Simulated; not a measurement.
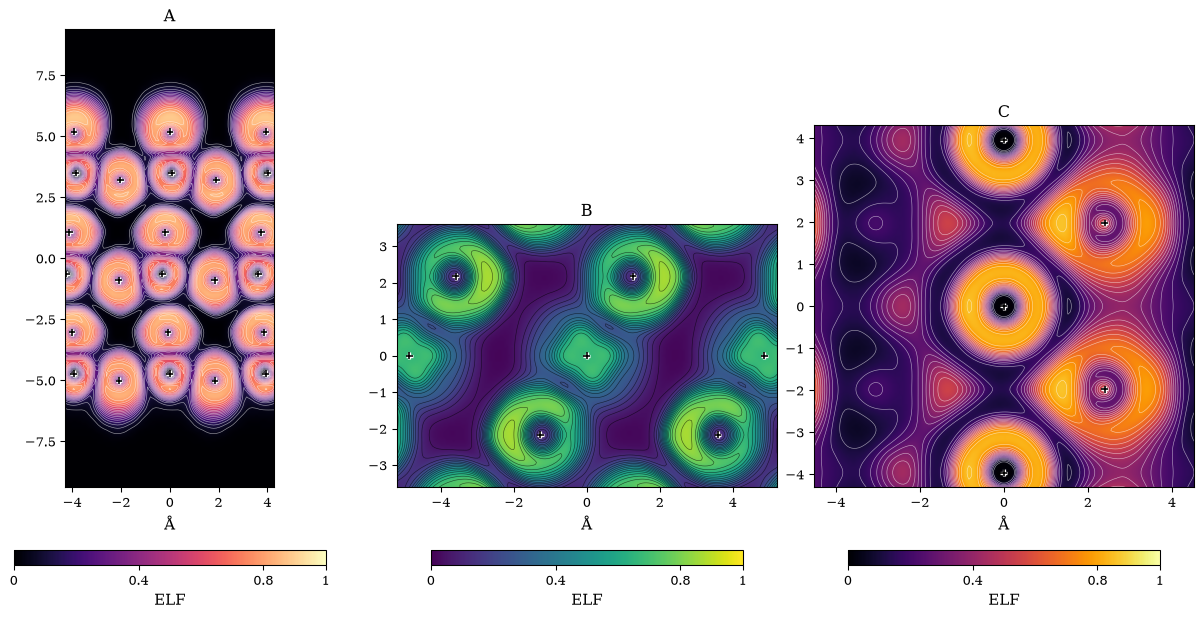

The ELF of 3 systems, each on a plane through atoms (crosses mark nuclei in the plane).

Theory: DFT PBEsol, scalar-relativistic, plane waves, PAW.

System 1: LaSi, the (001) plane of the conventional cell. Space group Pnma; a generated structure, not necessarily the stable one; built by placing these elements on a known structure type.

```cif
data_structure
_symmetry_space_group_name_H-M 'P 1'
_symmetry_Int_Tables_number 1
_cell_length_a 8.3576
_cell_length_b 3.9589
_cell_length_c 5.9863
_cell_angle_alpha 90.000
_cell_angle_beta 90.000
_cell_angle_gamma 90.000
_cell_volume 198.07
loop_
_atom_site_label
_atom_site_type_symbol
_atom_site_fract_x
_atom_site_fract_y
_atom_site_fract_z
_atom_site_occupancy
La1 La 0.17957 0.25000 0.88727 1
La2 La 0.67957 0.25000 0.61273 1
La3 La 0.82043 0.75000 0.11273 1
La4 La 0.32043 0.75000 0.38727 1
Si1 Si 0.03319 0.25000 0.38290 1
Si2 Si 0.53319 0.25000 0.11710 1
Si3 Si 0.96681 0.75000 0.61710 1
Si4 Si 0.46681 0.75000 0.88290 1
```

System 2: WO3 (slab), the (010) plane of the calculation cell, a cut from vacuum to vacuum. 

```xyz
24
Lattice="3.9329 0.0000 0.0000 0.0000 7.5161 0.0000 0.0000 0.0000 24.3951" Properties=species:S:1:pos:R:3 pbc="T T T"
W     0.1070    5.6370    7.3673
W     3.8259    1.8790    7.3673
O     0.0000    3.7580    6.9167
O     0.0000    0.0000    6.9167
O     1.9678    5.6370    7.0763
O     1.9651    1.8790    7.0763
O     3.8952    1.8790    9.0659
O     0.0378    5.6370    9.0659
W     0.1977    1.8790   11.4535
W     3.7352    5.6370   11.4535
O     0.0000    0.0000   11.1056
O     0.0000    3.7580   11.1056
O     1.9869    1.8790   11.1944
O     1.9461    5.6370   11.1944
O     3.8616    5.6370   13.1558
O     0.0713    1.8790   13.1558
W     0.1929    5.6370   15.5919
W     3.7400    1.8790   15.5919
O     0.0000    3.7580   15.2272
O     0.0000    0.0000   15.2272
O     2.0133    5.6370   15.3038
O     1.9196    1.8790   15.3038
O     3.8107    1.8790   17.2746
O     0.1223    5.6370   17.2746
```

System 3: PtSe2, the (110) plane of the conventional cell. Space group P-3m1.

**Which map belongs to which system?**

Panel A is system 2, WO3: the plane holds W and O. W–O (1.68 Å): the ELF peaks at about 0.75 in the valence shell of O, 0.5 Å from its nucleus, and is about 0.40 at the midpoint. Panel B is system 3, PtSe2: the plane holds Pt and Se. Pt–Se (2.51 Å): the ELF is about 0.50 at the midpoint. Panel C is system 1, LaSi: the plane holds La and Si. La–Si (3.11 Å): the ELF peaks at about 0.75 in the valence shell of Si, 0.9 Å from its nucleus, and drops to about 0.15 between the two atoms.

Wall times: PBEsol cell relaxation (3 atoms), 95 s; PBEsol single point (2 runs, 8 to 24 atoms), 9.3 s to 6.6 min each. They ran on 4 threads of various Arm Neoverse and Intel Xeon processors. Launch command of the longest: `dft run input.yaml --threads 4 --pin off --max-ram 10240MiB --backend cpu --events-out ev --progress --plain --runs-dir out`. The times give a sense of scale, and aren't a controlled comparison. The hosts were shared, so the times are rough. The program was a development build.
